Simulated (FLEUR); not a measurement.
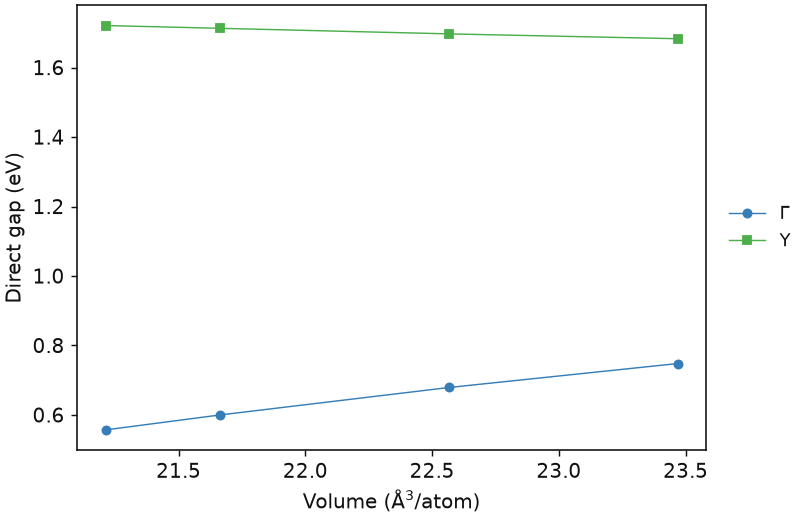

Direct gap at each named k point. In reduced coordinates of the cell that was run, Y is (0, 0, 0.5).

System: GeSe, space group Pnma, 8 atoms in the cell. The cell is scaled at fixed shape and fractional positions. At 22.57 Å³/atom, a = 10.79 Å, b = 3.82 Å, c = 4.38 Å, α = 90.00°, β = 90.00°, γ = 90.00°. FLEUR MaX-R8.1 (later development tree); LDA (Moruzzi-Janak-Williams), all-electron, no spin polarisation, no spin-orbit coupling, 3×7×6 k mesh, Fermi-Dirac smearing of 0.05 eV.

Question: How does each gap move from 21.21 Å³/atom to 23.47 Å³/atom?

Answer: Γ rises by 0.19 eV and Y falls by 0.04 eV.

Question: What are the deformation potentials dE/d ln V?

Answer: Straight lines against ln V have slopes of +1.9 eV at Γ and −0.4 eV at Y.

The values:
```csv
volume,Γ (eV),Y (eV)
21.21 Å³/atom,0.56,1.72
21.66 Å³/atom,0.60,1.71
22.57 Å³/atom,0.68,1.70
23.47 Å³/atom,0.75,1.68
```

The smallest gap over all k points computed is 0.44, 0.49, 0.57 and 0.65 eV in turn; it lies up to 0.12 eV under the lowest value plotted. Spin-orbit coupling is left out, which matters for Se and Ge. LDA, GGA and most meta-GGA functionals understate gaps. A mesh with an odd division misses points of the zone boundary, where a smaller gap can lie.

Cost: 4 timed runs behind this (inputs of 8 atoms) needed 9 to 12 min of wall time each, on one thread of Arm Neoverse V2. Launch command: `inpgen -f crystal.txt -profile fastHighL; fleur_MPI`. The hosts were shared with other jobs, which can slow a run.
